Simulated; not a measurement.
# AlCo: geometry relaxation (part 2 of 2)

The same run, continued: AlCo (Pm-3m, 2 atoms in the cell); DFT PBE, scalar-relativistic, plane waves, PAW, spin-polarised; cutoff 420 eV, 14×14×14 k-mesh, Gaussian smearing of 0.1 eV, collinear spins. The structure derives from a Materials Project entry.

Geometry of the input (Å; fractional positions):
```
2.8194  0.0000  0.0000
0.0000  2.8194  0.0000
0.0000  0.0000  2.8194
Al 0.0000  0.0000  0.0000
Co 0.5000  0.5000  0.5000
```

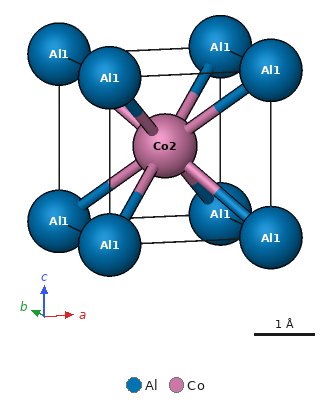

Figure 1. The geometry at step 2 of the log (ball-and-stick view of the cell of the calculation, seen slightly off an axis; atoms are numbered from 1 in the order of the input).

Output, continued
```
SCF iter   1: F=—  HF=-5664.840147 eV  |F-HF|=—  |Δ(HF+E_count)|=         —  Δρ=1.05e-4 (↑1.05e-4 ↓9.82e-5)  dr2=6.25e-6  dr2_m=6.55e-9  M=-0.000 μB ∫|m|=0.000 μB  β_m=0.65  ethr=2.41e-8  ⟨swp⟩=2.1  Hψ=20566  notcnv=0
preconditioner: auto → none  [metal: Δε(μ)=0.054 eV  Ē_g=9.461 eV  σ=0.100 eV  W_gap=0.28  n_scr=0 (ndim 8)  ℏωp=26.7 eV  f_vac=0.000  D(μ)=0.73/eV (n_scr^D=6)]
SCF iter   2: F=—  HF=-5664.840150 eV  |F-HF|=—  |Δ(HF+E_count)|=   2.49e-6  Δρ=1.65e-4 (↑1.62e-4 ↓1.65e-4)  dr2=1.38e-5  dr2_m=1.29e-9  M=-0.000 μB ∫|m|=0.000 μB  β_m=0.28  ethr=2.41e-8  ⟨swp⟩=2.0  Hψ=6066  notcnv=0  recentre
SCF iter   3: F=—  HF=-5664.840147 eV  |F-HF|=—  |Δ(HF+E_count)|=   2.56e-6  Δρ=1.54e-5 (↑1.52e-5 ↓1.54e-5)  dr2=7.24e-8  dr2_m=2.27e-9  M=-0.000 μB ∫|m|=0.000 μB  β_m=0.56  ethr=2.41e-8  ⟨swp⟩=2.3  Hψ=6039  notcnv=0
SCF iter   4: F=—  HF=-5664.840149 eV  |F-HF|=—  |Δ(HF+E_count)|=   1.54e-6  Δρ=1.36e-5 (↑1.18e-5 ↓1.36e-5)  dr2=1.12e-7  dr2_m=2.41e-10  M=-0.000 μB ∫|m|=0.000 μB  β_m=0.78  ethr=3.62e-10  ⟨swp⟩=2.3  Hψ=5966  notcnv=0
SCF iter   5: F=—  HF=-5664.840149 eV  |F-HF|=—  |Δ(HF+E_count)|=   3.89e-7  Δρ=8.02e-6 (↑7.21e-6 ↓8.02e-6)  dr2=3.65e-8  dr2_m=3.63e-11  M=-0.000 μB ∫|m|=0.000 μB  β_m=0.89  ethr=3.62e-10  ⟨swp⟩=2.3  Hψ=5580  notcnv=0
SCF iter   6: F=—  HF=-5664.840149 eV  |F-HF|=—  |Δ(HF+E_count)|=   8.25e-8  Δρ=1.65e-6 (↑1.53e-6 ↓1.65e-6)  dr2=1.84e-9  dr2_m=1.18e-12  M=-0.000 μB ∫|m|=0.000 μB  β_m=0.94  ethr=1.82e-10  ⟨swp⟩=2.3  Hψ=6168  notcnv=0
SCF iter   7: F=-5664.840149 eV  HF=-5664.840149 eV  |F-HF|=1.59e-9  |Δ(HF+E_count)|=   4.88e-9  Δρ=1.63e-6 (↑1.61e-6 ↓1.63e-6)  dr2=1.82e-9  dr2_m=2.44e-14  M=-0.000 μB ∫|m|=0.000 μB  ethr=9.22e-12  ⟨swp⟩=1.3  Hψ=11038  notcnv=0
the starting moments were not kept: the SCF closed with an absolute magnetisation of 4.5e-7 μB, where they sum to 0.17 μB in size (2 sites). That is at most 0.1 of that sum. Measured as dr2_m measures the in/out step, that magnetisation stands 3.3e-13 eV from none, at or under the dr2_threshold of 4.9e-8 eV: it is no larger than a step whose dr2_m would equal this threshold.
SCF 4 converged in 7 iterations: F = -5664.840149 eV  dr2 = 1.82e-9
relax step   4: F+E_penalty+E_count = -5664.84014924 eV  Δ(F+E_penalty+E_count) = +4.496e-6 eV  max|allowed force component| = 9.302e-30 eV/Å  Δτ_max = 0.0000 Å  P = +0.003 GPa  Ω = 23.188 Å³  energy of the carried Pulay correction = -5.564e-4 eV  (7 SCF iters, dr2 threshold 4.86e-8 eV, accepted)
Initial wavefunctions: pseudopotential atomic-orbital guess (no wavefunctions were taken with the density)
iter 1 solved again at ethr=5.79e-8 eV; its pass at ethr=3.10e-3 eV (dr2=1.16e-5 eV) is discarded
SCF iter   1: F=—  HF=-5664.840436 eV  |F-HF|=—  |Δ(HF+E_count)|=         —  Δρ=5.27e-4 (↑5.27e-4 ↓5.27e-4)  dr2=1.13e-5  dr2_m=1.51e-13  M=-0.000 μB ∫|m|=0.000 μB  β_m=0.65  ethr=5.79e-8  ⟨swp⟩=3.1  Hψ=26582  notcnv=0
preconditioner: auto → none  [metal: Δε(μ)=0.053 eV  Ē_g=9.460 eV  σ=0.100 eV  W_gap=0.27  n_scr=0 (ndim 8)  ℏωp=26.7 eV  f_vac=0.000  D(μ)=0.73/eV (n_scr^D=6)]
SCF iter   2: F=—  HF=-5664.840775 eV  |F-HF|=—  |Δ(HF+E_count)|=   3.39e-4  Δρ=1.92e-4 (↑1.92e-4 ↓1.92e-4)  dr2=3.82e-6  dr2_m=1.89e-14  M=-0.000 μB ∫|m|=0.000 μB  β_m=0.46  ethr=5.63e-8  ⟨swp⟩=2.2  Hψ=4933  notcnv=0
SCF iter   3: F=—  HF=-5664.840799 eV  |F-HF|=—  |Δ(HF+E_count)|=   2.46e-5  Δρ=1.39e-4 (↑1.39e-4 ↓1.39e-4)  dr2=1.75e-6  dr2_m=1.21e-14  M=-0.000 μB ∫|m|=0.000 μB  β_m=0.42  ethr=1.91e-8  ⟨swp⟩=2.0  Hψ=5805  notcnv=0
SCF iter   4: F=—  HF=-5664.840821 eV  |F-HF|=—  |Δ(HF+E_count)|=   2.18e-5  Δρ=2.73e-5 (↑2.73e-5 ↓2.73e-5)  dr2=3.54e-8  dr2_m=5.56e-16  M=-0.000 μB ∫|m|=0.000 μB  β_m=0.71  ethr=8.77e-9  ⟨swp⟩=2.2  Hψ=4568  notcnv=0
SCF iter   5: F=—  HF=-5664.840822 eV  |F-HF|=—  |Δ(HF+E_count)|=   1.38e-6  Δρ=7.57e-6 (↑7.57e-6 ↓7.55e-6)  dr2=3.32e-8  dr2_m=2.20e-14  M=-0.000 μB ∫|m|=0.000 μB  β_m=0.71  ethr=1.77e-10  ⟨swp⟩=2.0  Hψ=5010  notcnv=0
SCF iter   6: F=—  HF=-5664.840823 eV  |F-HF|=—  |Δ(HF+E_count)|=   9.37e-8  Δρ=2.53e-6 (↑2.53e-6 ↓2.52e-6)  dr2=4.51e-9  dr2_m=4.66e-15  M=-0.000 μB ∫|m|=0.000 μB  β_m=0.81  ethr=1.66e-10  ⟨swp⟩=2.1  Hψ=5266  notcnv=0
SCF iter   7: F=—  HF=-5664.840823 eV  |F-HF|=—  |Δ(HF+E_count)|=   1.25e-8  Δρ=1.68e-7 (↑1.68e-7 ↓1.68e-7)  dr2=8.68e-12  dr2_m=1.20e-15  M=-0.000 μB ∫|m|=0.000 μB  β_m=0.90  ethr=2.25e-11  ⟨swp⟩=2.0  Hψ=6034  notcnv=0
SCF iter   8: F=—  HF=-5664.840816 eV  |F-HF|=—  |Δ(HF+E_count)|=   6.68e-6  Δρ=1.58e-7 (↑1.56e-7 ↓1.58e-7)  dr2=9.20e-12  dr2_m=6.82e-16  M=-0.000 μB ∫|m|=0.000 μB  β_m=0.90  ethr=1.00e-12  ⟨swp⟩=2.0  Hψ=5818  notcnv=0
SCF iter   9: F=-5664.840816 eV  HF=-5664.840816 eV  |F-HF|=0.00e0  |Δ(HF+E_count)|=  7.28e-12  Δρ=6.87e-8 (↑6.86e-8 ↓6.87e-8)  dr2=1.04e-12  dr2_m=1.14e-16  M=-0.000 μB ∫|m|=0.000 μB  ethr=1.00e-12  ⟨swp⟩=3.8  Hψ=12975  notcnv=0
the starting moments were not kept: the SCF closed with an absolute magnetisation of 2.4e-8 μB, where they sum to 0.17 μB in size (2 sites). That is at most 0.1 of that sum. Measured as dr2_m measures the in/out step, that magnetisation stands 9.7e-16 eV from none, at or under the dr2_threshold of 2.0e-11 eV: it is no larger than a step whose dr2_m would equal this threshold.
SCF 5 converged in 9 iterations: F = -5664.840816 eV  dr2 = 1.04e-12
relax step   5: F+E_penalty+E_count = -5664.84081587 eV  Δ(F+E_penalty+E_count) = -6.666e-4 eV  max|allowed force component| = 6.196e-30 eV/Å  Δτ_max = 0.0000 Å  P = +0.060 GPa  Ω = 23.188 Å³  stress off target by 6.05e-2 GPa  SCF on the basis re-selected at this cell (its energy is not comparable with the rows above)  (9 SCF iters)
basis re-selected at this cell: Δ(F+E_penalty+E_count) = -6.666e-4 eV, ΔP = +0.057 GPa vs the last step (what re-selecting the basis moved, of the pressure what is left beyond the Pulay correction that the steps carried, after the strain that the cell walked since its last selection, with what the two solves' SCF thresholds leave and, on support functions, any second-order correction that the steps lacked; it is no measure of the basis error at this ecutwfc). This SCF's stress stands 6.05e-2 GPa from its target on what of the cell is left free (relax.cell.stress_tol is 5.00e-2 GPa) and its largest allowed force component is 6.20e-30 eV/Å (relax.f_tol is 5.00e-3 eV/Å): not within both, so this SCF does not close the relaxation
Crystal: 2 atoms, lattice volume = 23.196 Å³
iter 1 solved again at ethr=4.37e-9 eV; its pass at ethr=3.10e-3 eV (dr2=8.74e-7 eV) is discarded
SCF iter   1: F=—  HF=-5664.840812 eV  |F-HF|=—  |Δ(HF+E_count)|=         —  Δρ=4.62e-5 (↑4.62e-5 ↓4.33e-5)  dr2=1.21e-6  dr2_m=1.24e-9  M=-0.000 μB ∫|m|=0.000 μB  β_m=0.65  ethr=4.37e-9  ⟨swp⟩=2.2  Hψ=20574  notcnv=0
preconditioner: auto → none  [metal: Δε(μ)=0.054 eV  Ē_g=9.458 eV  σ=0.100 eV  W_gap=0.28  n_scr=0 (ndim 8)  ℏωp=26.7 eV  f_vac=0.000  D(μ)=0.73/eV (n_scr^D=6)]
SCF iter   2: F=—  HF=-5664.840812 eV  |F-HF|=—  |Δ(HF+E_count)|=   4.93e-7  Δρ=7.31e-5 (↑7.18e-5 ↓7.31e-5)  dr2=2.71e-6  dr2_m=2.36e-10  M=-0.000 μB ∫|m|=0.000 μB  β_m=0.28  ethr=4.37e-9  ⟨swp⟩=2.0  Hψ=6066  notcnv=0  recentre
SCF iter   3: F=—  HF=-5664.840811 eV  |F-HF|=—  |Δ(HF+E_count)|=   5.05e-7  Δρ=6.79e-6 (↑6.66e-6 ↓6.79e-6)  dr2=1.42e-8  dr2_m=4.28e-10  M=-0.000 μB ∫|m|=0.000 μB  β_m=0.56  ethr=4.37e-9  ⟨swp⟩=2.0  Hψ=6008  notcnv=0
SCF iter   4: F=—  HF=-5664.840812 eV  |F-HF|=—  |Δ(HF+E_count)|=   3.00e-7  Δρ=6.40e-6 (↑5.66e-6 ↓6.40e-6)  dr2=2.37e-8  dr2_m=4.20e-11  M=-0.000 μB ∫|m|=0.000 μB  β_m=0.78  ethr=7.11e-11  ⟨swp⟩=2.1  Hψ=5260  notcnv=0
SCF iter   5: F=—  HF=-5664.840812 eV  |F-HF|=—  |Δ(HF+E_count)|=   7.52e-8  Δρ=3.04e-6 (↑2.78e-6 ↓3.04e-6)  dr2=6.13e-9  dr2_m=3.78e-12  M=-0.000 μB ∫|m|=0.000 μB  β_m=0.89  ethr=7.11e-11  ⟨swp⟩=2.1  Hψ=6070  notcnv=0
SCF iter   6: F=-5664.840812 eV  HF=-5664.840812 eV  |F-HF|=5.00e-9  |Δ(HF+E_count)|=   1.65e-8  Δρ=2.92e-6 (↑2.87e-6 ↓2.92e-6)  dr2=5.73e-9  dr2_m=1.59e-13  M=-0.000 μB ∫|m|=0.000 μB  ethr=3.07e-11  ⟨swp⟩=2.0  Hψ=11969  notcnv=0
the starting moments were not kept: the SCF closed with an absolute magnetisation of 8.9e-7 μB, where they sum to 0.17 μB in size (2 sites). That is at most 0.1 of that sum. Measured as dr2_m measures the in/out step, that magnetisation stands 1.3e-12 eV from none, at or under the dr2_threshold of 9.1e-9 eV: it is no larger than a step whose dr2_m would equal this threshold.
SCF 6 converged in 6 iterations: F = -5664.840812 eV  dr2 = 5.73e-9
relax step   6: F+E_penalty+E_count = -5664.84081189 eV  Δ(F+E_penalty+E_count) = +3.983e-6 eV  max|allowed force component| = 2.526e-29 eV/Å  Δτ_max = 0.0000 Å  P = +0.000 GPa  Ω = 23.196 Å³  energy of the carried Pulay correction = -5.450e-6 eV  (6 SCF iters, dr2 threshold 9.14e-9 eV, accepted)
iter 1 solved again at ethr=4.94e-9 eV; its pass at ethr=3.10e-3 eV (dr2=9.87e-7 eV) is discarded
SCF iter   1: F=—  HF=-5664.840821 eV  |F-HF|=—  |Δ(HF+E_count)|=         —  Δρ=2.21e-6 (↑2.13e-6 ↓2.21e-6)  dr2=1.58e-9  dr2_m=4.17e-13  M=-0.000 μB ∫|m|=0.000 μB  β_m=0.65  ethr=4.94e-9  ⟨swp⟩=3.9  Hψ=28342  notcnv=0
SCF iter   2: F=—  HF=-5664.840821 eV  |F-HF|=—  |Δ(HF+E_count)|=  2.36e-10  Δρ=1.15e-6 (↑1.15e-6 ↓1.09e-6)  dr2=7.21e-10  dr2_m=2.39e-13  M=-0.000 μB ∫|m|=0.000 μB  β_m=0.40  ethr=7.91e-12  ⟨swp⟩=2.0  Hψ=6035  notcnv=0
SCF iter   3: F=—  HF=-5664.840821 eV  |F-HF|=—  |Δ(HF+E_count)|=  2.66e-10  Δρ=7.42e-7 (↑6.87e-7 ↓7.42e-7)  dr2=1.80e-10  dr2_m=2.06e-13  M=-0.000 μB ∫|m|=0.000 μB  β_m=0.42  ethr=3.60e-12  ⟨swp⟩=2.7  Hψ=6145  notcnv=0
SCF iter   4: F=—  HF=-5664.840821 eV  |F-HF|=—  |Δ(HF+E_count)|=  3.46e-11  Δρ=2.76e-7 (↑2.42e-7 ↓2.76e-7)  dr2=2.28e-11  dr2_m=8.14e-14  M=-0.000 μB ∫|m|=0.000 μB  β_m=0.64  ethr=1.00e-12  ⟨swp⟩=1.1  Hψ=3663  notcnv=0
SCF iter   5: F=—  HF=-5664.840821 eV  |F-HF|=—  |Δ(HF+E_count)|=  8.19e-12  Δρ=6.50e-8 (↑3.49e-8 ↓6.50e-8)  dr2=1.15e-12  dr2_m=5.53e-14  M=-0.000 μB ∫|m|=0.000 μB  β_m=0.82  ethr=1.00e-12  ⟨swp⟩=1.0  Hψ=3600  notcnv=0
SCF iter   6: F=-5664.840821 eV  HF=-5664.840821 eV  |F-HF|=3.64e-12  |Δ(HF+E_count)|=  2.73e-12  Δρ=5.52e-8 (↑4.75e-8 ↓5.52e-8)  dr2=1.83e-12  dr2_m=3.21e-15  M=-0.000 μB ∫|m|=0.000 μB  ethr=1.00e-12  ⟨swp⟩=3.0  Hψ=11939  notcnv=0
the starting moments were not kept: the SCF closed with an absolute magnetisation of 1.2e-7 μB, where they sum to 0.17 μB in size (2 sites). That is at most 0.1 of that sum. Measured as dr2_m measures the in/out step, that magnetisation stands 2.7e-14 eV from none, at or under the dr2_threshold of 2.0e-11 eV: it is no larger than a step whose dr2_m would equal this threshold.
SCF 7 converged in 6 iterations: F = -5664.840821 eV  dr2 = 1.83e-12
relax step   7: F+E_penalty+E_count = -5664.84082140 eV  Δ(F+E_penalty+E_count) = -9.516e-6 eV  max|allowed force component| = 4.224e-30 eV/Å  Δτ_max = 0.0000 Å  P = +0.001 GPa  Ω = 23.196 Å³  stress off target by 8.15e-4 GPa  SCF on the basis re-selected at this cell (its energy is not comparable with the rows above)  (6 SCF iters)
basis re-selected at this cell: Δ(F+E_penalty+E_count) = -9.516e-6 eV, ΔP = +0.000 GPa vs the last step (what re-selecting the basis moved, of the pressure what is left beyond the Pulay correction that the steps carried, after the strain that the cell walked since its last selection, with what the two solves' SCF thresholds leave and, on support functions, any second-order correction that the steps lacked; it is no measure of the basis error at this ecutwfc). This SCF's stress stands 8.15e-4 GPa from its target on what of the cell is left free (relax.cell.stress_tol is 5.00e-2 GPa) and its largest allowed force component is 4.22e-30 eV/Å (relax.f_tol is 5.00e-3 eV/Å): within both
SCF converged after 6 iterations
Magnetization: -0.0000 μB (10.0000 up, 10.0000 down)
Absolute magnetization: 0.0000 μB (∫|ρ↑−ρ↓|, with the PAW one-centre terms)
Spin contamination: 0.0000 ħ² per cell (⟨S²⟩ above its minimum at these occupations)
Per-site moments (μB) at R_I (Å): [(8.162611085189442e-9, 1.0188007234677408), (-9.472102924339793e-8, 1.0188007234677408)]
Free energy (F): -5664.840821 eV
Harris-Foulkes:  -5664.840821 eV  (|F-HF|=3.64e-12)
Internal energy: -5664.837153 eV  (E = F + TS)
E sigma→0 (E₀):  -5664.838987 eV
Entropy (-TS):   -0.003669 eV (-1.834 meV/atom)
Fermi energy:    14.470502 eV
--- Per-component energies (eV) ---
  E_band       = -284.618729
  E_kinetic    = 483.223548
  E_local      = -3674.747092  (includes V_loc(G=0)·N_el)
  E_nonlocal   = 466.470089
  E_hartree    = 1587.193949
  E_xc         = -200.732058
  E_vxc        = -236.794213  (∫ρ·V_xc dr)
  E_paw        = -1985.182765  (= ΣΔE_a)
  E_vpaw       = -497.159125  (= ΣTr[D̂ρ^β])
  E_aug_tail   = 0.000059  (compensation charges beyond the density's cutoff)
  E_ewald      = -2341.062881
  E_smearing   = -0.003669  (= −TS)
  E_closure    = -0.000000  (closes the sum)
  Σ components = -5664.840821   (vs F -5664.840821, Δ=0.00e0)
--- Forces (eV/Å), atoms counted from 1 ---
  atom   1  Al     0.00000000    -0.00000000     0.00000000
  atom   2  Co     0.00000000    -0.00000000    -0.00000000
  max |Σ_I F_I| component: 8.38e-30 eV/Å
--- Stress (GPa, compression-positive) ---
        0.000815      -0.000000      -0.000000
       -0.000000       0.000815       0.000000
       -0.000000      -0.000000       0.000815
  P = ⅓ Tr σ = 0.0008 GPa (0.008 kbar)
--- Band table (eV; the first three rows and the last of 240) ---
  k-point 0 ↑: bands = ["-80.2821", "-43.5754", "-43.5754", "-43.5754", "3.3635", "11.4876", "11.4876", "13.6178", "13.6178", "13.6178", "20.3787", "20.3787", "20.3787", "23.1399", "23.1399"]
  k-point 1 ↑: bands = ["-80.2820", "-43.5775", "-43.5752", "-43.5752", "3.4602", "11.4777", "11.5146", "13.5652", "13.5652", "13.6234", "19.4626", "20.5137", "20.5137", "23.1266", "23.9828"]
  k-point 2 ↑: bands = ["-80.2815", "-43.5833", "-43.5747", "-43.5747", "3.7486", "11.4197", "11.5914", "13.4244", "13.4244", "13.6389", "17.9360", "20.9023", "20.9023", "23.0874", "25.2637"]
  k-point 119 ↓: bands = ["-80.2731", "-43.6094", "-43.6094", "-43.6094", "10.5090", "10.5090", "10.5090", "14.2619", "14.2619", "16.7876", "16.7876", "16.7876", "18.5384", "19.7778", "19.7778"]
--- Relaxed structure (5 steps of the walk, 5 accepted, 2 SCFs on fresh bases) ---
  F+E_penalty+E_count = -5664.84082140 eV   max|allowed force component| = 4.224e-30 eV/Å   (the final SCF, on the basis selected at the relaxed cell)
  cell:  # Å, volume = 23.1955 Å³
    - [2.851902409428778, -4.3233114897442635e-34, -3.219914125772409e-34]
    - [-4.3233114897442635e-34, 2.851902409428778, 1.1234591342258874e-34]
    - [6.319457630020619e-35, 1.1234591342258874e-34, 2.851902409428778]
  atoms:
    - { symbol: Al, position: [-4.5539896235572533e-35, 5.692487029296748e-36, 1.1384974058594791e-35] }
    - { symbol: Co, position: [0.5, 0.5, 0.5] }
--- Löwdin populations: 2 sites ---
  site symbol       q [e]    m [muB]
     0     Al      3.1995     0.0000
     1     Co     16.6194    -0.0000
  spilling = 0.009058 (of n_electrons = 20.000000)
```

Trajectory as extended XYZ (Å, eV, eV/Å), 7 frames, from step=1 to step=7
```
2
Lattice="2.8194 0.0000 0.0000 0.0000 2.8194 0.0000 0.0000 0.0000 2.8194" Properties=species:S:1:pos:R:3:forces:R:3 step=1 energy=-5664.82508 pressure_GPa=6.64
Al    0.0000    0.0000    0.0000    0.0000   0.0000   0.0000
Co    1.4097    1.4097    1.4097    0.0000   0.0000   0.0000
2
Lattice="2.8371 0.0000 0.0000 0.0000 2.8371 0.0000 0.0000 0.0000 2.8371" Properties=species:S:1:pos:R:3:forces:R:3 step=2 energy=-5664.83731 pressure_GPa=2.86
Al    0.0000    0.0000    0.0000    0.0000   0.0000   0.0000
Co    1.4186    1.4186    1.4186    0.0000   0.0000   0.0000
2
Lattice="2.8509 0.0000 0.0000 0.0000 2.8509 0.0000 0.0000 0.0000 2.8509" Properties=species:S:1:pos:R:3:forces:R:3 step=3 energy=-5664.84015 pressure_GPa=0.14
Al    0.0000    0.0000    0.0000    0.0000   0.0000   0.0000
Co    1.4254    1.4254    1.4254    0.0000   0.0000   0.0000
2
Lattice="2.8516 0.0000 0.0000 0.0000 2.8516 0.0000 0.0000 0.0000 2.8516" Properties=species:S:1:pos:R:3:forces:R:3 step=4 energy=-5664.84015 pressure_GPa=0.00
Al    0.0000    0.0000    0.0000    0.0000   0.0000   0.0000
Co    1.4258    1.4258    1.4258    0.0000   0.0000   0.0000
2
Lattice="2.8516 0.0000 0.0000 0.0000 2.8516 0.0000 0.0000 0.0000 2.8516" Properties=species:S:1:pos:R:3:forces:R:3 step=5 energy=-5664.84082 pressure_GPa=0.06
Al    0.0000    0.0000    0.0000    0.0000   0.0000   0.0000
Co    1.4258    1.4258    1.4258    0.0000   0.0000   0.0000
2
Lattice="2.8519 0.0000 0.0000 0.0000 2.8519 0.0000 0.0000 0.0000 2.8519" Properties=species:S:1:pos:R:3:forces:R:3 step=6 energy=-5664.84081 pressure_GPa=0.00
Al    0.0000    0.0000    0.0000    0.0000   0.0000   0.0000
Co    1.4260    1.4260    1.4260    0.0000   0.0000   0.0000
2
Lattice="2.8519 0.0000 0.0000 0.0000 2.8519 0.0000 0.0000 0.0000 2.8519" Properties=species:S:1:pos:R:3:forces:R:3 step=7 energy=-5664.84082 pressure_GPa=0.00
Al    0.0000    0.0000    0.0000    0.0000   0.0000   0.0000
Co    1.4260    1.4260    1.4260    0.0000   0.0000   0.0000
```

Results in brief

- outcome: converged
- space group (tolerance 0.01 Å): Pm-3m (221)
- electrons treated: 20
- free energy: −5664.8408 eV
- Fermi energy: 14.471 eV
- gap on the k-point mesh: none (metallic)
- net moment of the cell: 0.00 μB
- integrated absolute moment: 0.00 μB
- pressure: 0.00 GPa
- final volume: 23.20 Å³
- largest force (length of the vector) at the end: under 0.001 eV/Å
- final cell: a = 2.852 Å, b = 2.852 Å, c = 2.852 Å, α = 90.00°, β = 90.00°, γ = 90.00°
- hardware: 1 thread of Arm Neoverse N1, 16 GiB of memory available, shared host
- wall time: 67 s
- peak memory: 0.36 GiB

Notes

Warnings of the run: starting moments were lost or changed.
